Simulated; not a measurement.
# What a change does: single-point calculation on AlRu

System: AlRu (2 atoms in the cell).
Method of run A: Kohn-Sham DFT of a periodic cell, PBE0, spin-orbit coupling, built-in PAW, no spin polarisation.

The structure derives from an entry of the Crystallography Open Database. Text and figures count atoms from 1; the logs count them from 0 in places.

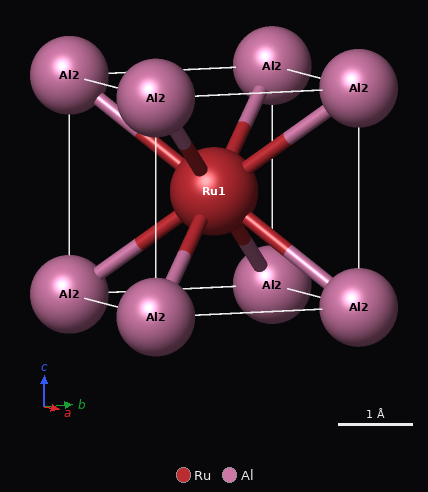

Fig. 1: The input geometry (ball-and-stick view of the cell of the calculation, seen slightly off an axis; atoms are numbered from 1 in the order of the input). An atom can appear more than once, as a periodic image.

## Input file, run A
```yaml
crystal:
  lattice:
    - [2.9916, 0.0, 0.0]
    - [0.0, 2.9916, 0.0]
    - [0.0, 0.0, 2.9916]
  atoms:
    - { symbol: Ru, position: [0.5, 0.5, 0.5] }
    - { symbol: Al, position: [0.0, 0.0, 0.0] }
hamiltonian:
  xc: pbe0
  pseudopotentials: { kind: paw_fr }
magnetization:
  noncollinear: true
  spin_orbit: true
kpoints:
  mp_grid: { grid: [4, 4, 4] }
scf:
  occupations: { method: fermi_dirac, width: 0.05 }
output:
  forces: true
  stress: true
  eigenvalues: true
```

Hardware: 1 × NVIDIA H100 80GB HBM3, 2 threads of AMD EPYC (Zen 3), 288 GiB of memory available, shared host.

## Output, shortened to warnings, some set-up lines, iterations and results (run A)
```
Warning: output.stress: scf.convergence.dr2_threshold = 1e-7 eV (the SCF's general default) is looser than the 2e-10 eV advised for a printed stress (1e-10 eV for each atom of the cell: 2). What an SCF threshold leaves in a stress goes as its square root, and in the free energy as the threshold itself, and one threshold admits the most on a small cell: of the crystals measured, under no hybrid …
Warning: output.stress: scf.exx.energy_threshold = 1e-6 eV is looser than the 2e-8 eV advised for a stress under a hybrid functional (1e-8 eV for each atom of the cell: 2). Every SCF of the exchange loop can meet its threshold on dr2 while the loop round them stops early: no threshold on dr2 bounds what that leaves in the stress. Set scf.exx.energy_threshold to 2e-8 eV or tighter. The threshold …
Basis set: ecut = 420 eV, 485 PW (Γ), exchange–correlation on 40×40×40 points (8 copies of the dense FFT grid, shifted against one another)
Symmetry: 48 space group operations + 48 with time reversal
k-points: 10 of 64
Initial density: superposition of atomic densities (chi_scale 0.1, normalization cell, long waves kept (reshape's long-wave potential 0.00 eV rms))
[...]
SCF iter   1: F=—  HF=-6420.131182 eV  |F-HF|=—  |Δ(HF+E_count)|=         —  Δρ=1.11e-1  dr2=3.85e0  dr2_m=0.00e0 (ungated)  ethr=1.00e-1  |M|=0.00e0 ∫|m|=0.00e0 μB  …
SCF iter   2: F=—  HF=-6419.476603 eV  |F-HF|=—  |Δ(HF+E_count)|=   6.55e-1  Δρ=5.72e-2  dr2=8.46e-1  dr2_m=0.00e0 (ungated)  ethr=2.03e-2  |M|=0.00e0 ∫|m|=0.00e0 μB  …
SCF iter   3: F=—  HF=-6419.295591 eV  |F-HF|=—  |Δ(HF+E_count)|=   1.81e-1  Δρ=1.51e-2  dr2=2.82e-2  dr2_m=0.00e0 (ungated)  ethr=1.47e-4  |M|=0.00e0 ∫|m|=0.00e0 μB  …
SCF iter   4: F=—  HF=-6419.293802 eV  |F-HF|=—  |Δ(HF+E_count)|=   1.79e-3  Δρ=1.12e-3  dr2=1.41e-4  dr2_m=0.00e0 (ungated)  ethr=1.47e-4  |M|=0.00e0 ∫|m|=0.00e0 μB  …
SCF iter   5: F=—  HF=-6419.294033 eV  |F-HF|=—  |Δ(HF+E_count)|=   2.31e-4  Δρ=5.73e-4  dr2=9.83e-5  dr2_m=0.00e0 (ungated)  ethr=7.42e-7  |M|=0.00e0 ∫|m|=0.00e0 μB  …
[... 25 lines ...]
SCF iter   6: F=-6418.745308 eV  HF=-6418.745308 eV  |F-HF|=3.18e-11  |Δ(HF+E_count)|=   2.52e-8  Δρ=1.36e-6  dr2=2.74e-9  dr2_m=0.00e0 (ungated)  ethr=4.88e-12  |M|=0.00e0 …
SCF 5 converged in 6 iterations: F = -6418.745308 eV  dr2 = 2.74e-9
SCF iter   1: F=—  HF=-6418.745308 eV  |F-HF|=—  |Δ(HF+E_count)|=         —  Δρ=1.71e-6  dr2=1.19e-9  dr2_m=0.00e0 (ungated)  ethr=7.02e-10  |M|=0.00e0 ∫|m|=0.00e0 μB  …
SCF iter   2: F=-6418.745308 eV  HF=-6418.745308 eV  |F-HF|=5.46e-12  |Δ(HF+E_count)|=  1.87e-10  Δρ=6.11e-7  dr2=2.24e-10  dr2_m=0.00e0 (ungated)  ethr=5.07e-12  |M|=0.00e0 …
SCF 6 converged in 2 iterations: F = -6418.745308 eV  dr2 = 2.24e-10
  Residual-converged pass: ⟨swp⟩=2.0  Hψ=398  notcnv=0  max |occ|·‖R‖ = 2.4e-6 eV (tolerance 2.4e-6 eV)  dr2=2.23e-10  dr2_m=0.00e0 (ungated)  dr2_onsite=3.27e-11  max |Δocc| = 2.5e-14
hybrid outer 5: dexx = +6.104e-10 eV, tail = 5.70e-10 eV, Δε = 4.49e-5 eV (about 2.18e-5 eV left of the loop's levels), ΔF = 1.26e-28 eV/Å (tail inf)
hybrid SCF converged: 5 outer / 20 inner (+9 warm-up), last move |dexx| = 6.10e-10 eV, tail = 5.70e-10 eV
Magnetization: |M| = 0.0000 μB,  M = (+0.0000, +0.0000, +0.0000) μB
Absolute magnetization: 0.0000 μB (∫|m|)
  site 0: m = (+0.0000, +0.0000, +0.0000) μB, |m| = 0.0000 μB  (R = 1.07 Å)
  site 1: m = (+0.0000, +0.0000, +0.0000) μB, |m| = 0.0000 μB  (R = 1.07 Å)
Free energy (F): -6418.745308 eV
Frozen-core exchange: fock
Harris-Foulkes:  -6418.745308 eV  (|F-HF|=5.46e-12)
Internal energy: -6418.741080 eV  (E = F + TS)
E sigma→0 (E₀):  -6418.743194 eV
Entropy (-TS):   -0.004228 eV (-2.114 meV/atom)
Fermi energy:    15.707806 eV
--- Per-component energies (eV) ---
  E_band       = -164.564492
  E_kinetic    = 543.833816
  E_local      = -1797.377587  (includes V_loc(G=0)·N_el)
  E_nonlocal   = 352.320719
  E_hartree    = 639.580862
  E_xc         = -179.785587
  E_vxc        = -209.445992  (∫ρ·V_xc dr)
  E_exx        = -66.803564  (= α·E_x^exact, valence–valence)
  E_paw        = -3915.160340  (= ΣΔE_a)
  E_vpaw       = -199.449856  (= ΣTr[D̂ρ^β])
  E_aug_tail   = -0.000176  (compensation charges beyond the density's cutoff)
  E_ewald      = -1994.823776
  E_core_change = -0.525448  (= ΣΔE_core)
  E_smearing   = -0.004228  (= −TS)
  E_closure    = -0.000000  (closes the sum)
  Σ components = -6418.745308   (vs F -6418.745308, Δ=0.00e0)
--- Forces (eV/Å), atoms counted from 1 ---
  atom   1  Ru    -0.00000000     0.00000000    -0.00000000
  atom   2  Al    -0.00000000    -0.00000000    -0.00000000
  max |Σ_I F_I| component: 9.78e-29 eV/Å
--- Stress (GPa, compression-positive) ---
       -7.035725       0.000000       0.000000
       -0.000000      -7.035725       0.000000
        0.000000       0.000000      -7.035725
  P = ⅓ Tr σ = -7.0357 GPa (-70.357 kbar)
```

For run B the input was changed thus:
```diff
-  xc: pbe0
+  xc: hse06
+  write_density: true
+  write_potential: true
+  elf: true
+  volumetric_format: npy
```

How does run B compare with run A?

The total energies belong to different methods, so their difference says nothing on which is more stable or more accurate. The functional changes from PBE0 to HSE06. The SCF takes 19 iterations against 29.

## Output, shortened to warnings, some set-up lines, iterations and results (run B)
```
Warning: output.stress: scf.convergence.dr2_threshold = 1e-7 eV (the SCF's general default) is looser than the 2e-10 eV advised for a printed stress (1e-10 eV for each atom of the cell: 2). What an SCF threshold leaves in a stress goes as its square root, and in the free energy as the threshold itself, and one threshold admits the most on a small cell: of the crystals measured, under no hybrid …
Warning: output.stress: scf.exx.energy_threshold = 1e-6 eV is looser than the 2e-8 eV advised for a stress under a hybrid functional (1e-8 eV for each atom of the cell: 2). Every SCF of the exchange loop can meet its threshold on dr2 while the loop round them stops early: no threshold on dr2 bounds what that leaves in the stress. Set scf.exx.energy_threshold to 2e-8 eV or tighter. The threshold …
Basis set: ecut = 420 eV, 485 PW (Γ), exchange–correlation on 40×40×40 points (8 copies of the dense FFT grid, shifted against one another)
Symmetry: 48 space group operations + 48 with time reversal
k-points: 10 of 64
Initial density: superposition of atomic densities (chi_scale 0.1, normalization cell, long waves kept (reshape's long-wave potential 0.00 eV rms))
[...]
SCF iter   1: F=—  HF=-6420.130549 eV  |F-HF|=—  |Δ(HF+E_count)|=         —  Δρ=1.11e-1  dr2=3.85e0  dr2_m=0.00e0 (ungated)  ethr=1.00e-1  |M|=0.00e0 ∫|m|=0.00e0 μB  …
SCF iter   2: F=—  HF=-6419.476010 eV  |F-HF|=—  |Δ(HF+E_count)|=   6.55e-1  Δρ=5.72e-2  dr2=8.46e-1  dr2_m=0.00e0 (ungated)  ethr=2.03e-2  |M|=0.00e0 ∫|m|=0.00e0 μB  …
SCF iter   3: F=—  HF=-6419.295002 eV  |F-HF|=—  |Δ(HF+E_count)|=   1.81e-1  Δρ=1.51e-2  dr2=2.82e-2  dr2_m=0.00e0 (ungated)  ethr=1.47e-4  |M|=0.00e0 ∫|m|=0.00e0 μB  …
SCF iter   4: F=—  HF=-6419.293214 eV  |F-HF|=—  |Δ(HF+E_count)|=   1.79e-3  Δρ=1.12e-3  dr2=1.41e-4  dr2_m=0.00e0 (ungated)  ethr=1.47e-4  |M|=0.00e0 ∫|m|=0.00e0 μB  …
SCF iter   5: F=—  HF=-6419.293445 eV  |F-HF|=—  |Δ(HF+E_count)|=   2.31e-4  Δρ=5.73e-4  dr2=9.83e-5  dr2_m=0.00e0 (ungated)  ethr=7.41e-7  |M|=0.00e0 ∫|m|=0.00e0 μB  …
[... 12 lines ...]
SCF iter   2: F=—  HF=-6419.085763 eV  |F-HF|=—  |Δ(HF+E_count)|=   4.33e-7  Δρ=4.59e-5  dr2=2.39e-7  dr2_m=0.00e0 (ungated)  ethr=1.30e-8  |M|=0.00e0 ∫|m|=0.00e0 μB  …
SCF iter   3: F=—  HF=-6419.085763 eV  |F-HF|=—  |Δ(HF+E_count)|=   6.43e-8  Δρ=3.10e-5  dr2=1.21e-7  dr2_m=0.00e0 (ungated)  ethr=1.17e-9  |M|=0.00e0 ∫|m|=0.00e0 μB  …
SCF iter   4: F=—  HF=-6419.085763 eV  |F-HF|=—  |Δ(HF+E_count)|=   3.26e-8  Δρ=1.31e-5  dr2=4.18e-8  dr2_m=0.00e0 (ungated)  ethr=6.28e-10  |M|=0.00e0 ∫|m|=0.00e0 μB  …
SCF iter   5: F=-6419.085763 eV  HF=-6419.085763 eV  |F-HF|=9.32e-9  |Δ(HF+E_count)|=   3.58e-9  Δρ=6.97e-6  dr2=1.21e-8  dr2_m=0.00e0 (ungated)  ethr=2.16e-10  |M|=0.00e0 …
SCF 3 converged in 5 iterations: F = -6419.085763 eV  dr2 = 1.21e-8
  Residual-converged pass: ⟨swp⟩=2.6  Hψ=484  notcnv=0  max |occ|·‖R‖ = 2.4e-6 eV (tolerance 2.4e-6 eV)  dr2=1.19e-8  dr2_m=0.00e0 (ungated)  dr2_onsite=2.89e-10  max |Δocc| = 4.1e-12
hybrid outer 2: dexx = +2.601e-7 eV, tail = 3.09e-8 eV, Δε = 3.13e-3 eV (about 1.64e-4 eV left of the loop's levels)
hybrid SCF converged: 2 outer / 10 inner (+9 warm-up), last move |dexx| = 2.60e-7 eV, tail = 3.09e-8 eV
Magnetization: |M| = 0.0000 μB,  M = (+0.0000, +0.0000, +0.0000) μB
Absolute magnetization: 0.0000 μB (∫|m|)
  site 0: m = (+0.0000, +0.0000, +0.0000) μB, |m| = 0.0000 μB  (R = 1.07 Å)
  site 1: m = (+0.0000, +0.0000, +0.0000) μB, |m| = 0.0000 μB  (R = 1.07 Å)
Free energy (F): -6419.085763 eV
Frozen-core exchange: fock
Harris-Foulkes:  -6419.085763 eV  (|F-HF|=9.32e-9)
Internal energy: -6419.077994 eV  (E = F + TS)
E sigma→0 (E₀):  -6419.081878 eV
Entropy (-TS):   -0.007770 eV (-3.885 meV/atom)
Fermi energy:    15.909806 eV
--- Per-component energies (eV) ---
  E_band       = -156.845303
  E_kinetic    = 543.888481
  E_local      = -1797.754909  (includes V_loc(G=0)·N_el)
  E_nonlocal   = 352.411623
  E_hartree    = 639.871569
  E_xc         = -186.795102
  E_vxc        = -215.861850  (∫ρ·V_xc dr)
  E_exx        = -59.008958  (= α·E_x^exact, valence–valence)
  E_paw        = -3916.338291  (= ΣΔE_a)
  E_vpaw       = -201.258357  (= ΣTr[D̂ρ^β])
  E_aug_tail   = -0.000176  (compensation charges beyond the density's cutoff)
  E_ewald      = -1994.823776
  E_core_change = -0.528457  (= ΣΔE_core)
  E_smearing   = -0.007770  (= −TS)
  E_closure    = 0.000001  (closes the sum)
  Σ components = -6419.085763   (vs F -6419.085763, Δ=0.00e0)
--- Forces (eV/Å), atoms counted from 1 ---
  atom   1  Ru     0.00000000    -0.00000000     0.00000000
  atom   2  Al     0.00000000    -0.00000000    -0.00000000
  max |Σ_I F_I| component: 3.94e-29 eV/Å
--- Stress (GPa, compression-positive) ---
       -7.053260       0.000000       0.000000
       -0.000000      -7.053260       0.000000
       -0.000000       0.000000      -7.053260
  P = ⅓ Tr σ = -7.0533 GPa (-70.533 kbar)
```

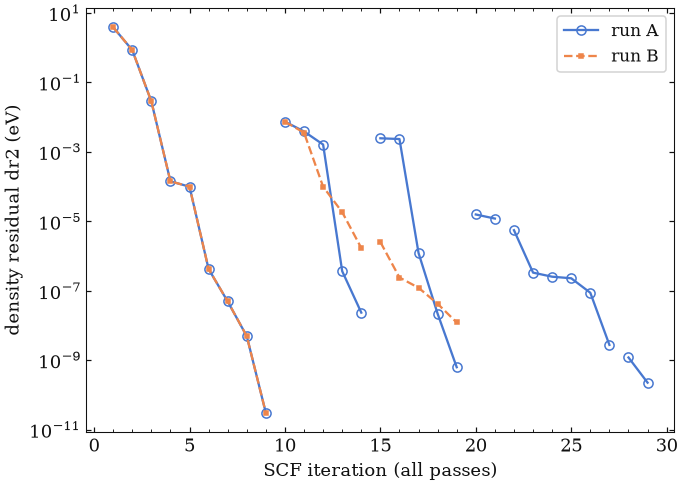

Fig. 2: Convergence of the two runs: density residual dr2 against the SCF iteration. A break in a curve parts two SCF passes. Run A takes 29 iterations in all, and run B takes 19.

## The two runs side by side

```csv
quantity,run A,run B
outcome,converged,converged
free energy per atom (eV),−3209.3727,−3209.5429
"energy per atom, smearing taken to zero (eV)",−3209.3716,−3209.5409
gap on the mesh (eV),0.00,0.00
pressure (GPa),−7.04,−7.05
largest force (eV/Å),0.000,0.000
SCF iterations,29,19
irreducible k-points,10,10
plane waves at Γ,485,485
wall time (shared host),17 s,16 s
```

For both runs: Warnings: the exchange loop's threshold is looser than advised for the stress; the SCF threshold is looser than advised for the printed stress. The k-point mesh may be coarse for a cell of this size, so the results may not be converged.
